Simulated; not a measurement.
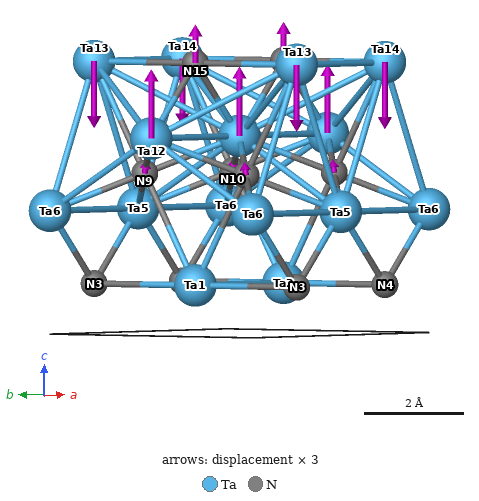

This is a constrained relaxation of a slab of composition TaN (cut from the P6/mmm phase). The starting structure is drawn; purple arrows show the displacements, magnified 3 times.

The picture is a ball-and-stick view of the cell of the calculation, outlined in the plane, without the vacuum (origin shifted), seen from a free direction.

Case: clean slab, lower half held. The slab is the (1 0 0) face of TaN. 6 atoms are held fixed.

The calculation used an electronic-structure code, DFT PBE+D3(BJ), scalar-relativistic, plane waves, PAW. Set-up: plane-wave cutoff 420 eV; k-point mesh 5 × 6 × 1; occupations gaussian; smearing width 0.1 eV; no spin polarisation; dipole correction; atoms relaxed in a fixed cell; force threshold 0.03 eV/Å; at most 70 steps.

What happened in the run?

Answer. Over 7 geometry steps the energy falls by 1.868 eV per cell of the calculation. The largest force component left free by the constraints goes from 2.3 to 0.022 eV/Å. The largest moves, 0.47 Å, are those of Ta atoms. Largest moves by element: Ta 0.47 Å, N 0.26 Å. The cell stays as it was. Among the contacts that change: N–Ta 2.608 → 2.164 Å, Ta–Ta 3.344 → 3.772 Å, Ta–Ta 3.344 → 2.942 Å, Ta–Ta 3.344 → 3.043 Å. Among the angles between lasting bonds that change: Ta–N–Ta 180.0° → 149.3°, Ta–N–Ta 90.0° → 79.8°, Ta–N–Ta 90.0° → 99.5°. The run took 9.7 min on 2 threads of Intel(R) Xeon(R) Processor @ 2.50GHz (Skylake/Cascade Lake), with other jobs on the host, peak memory 1.3 GiB.
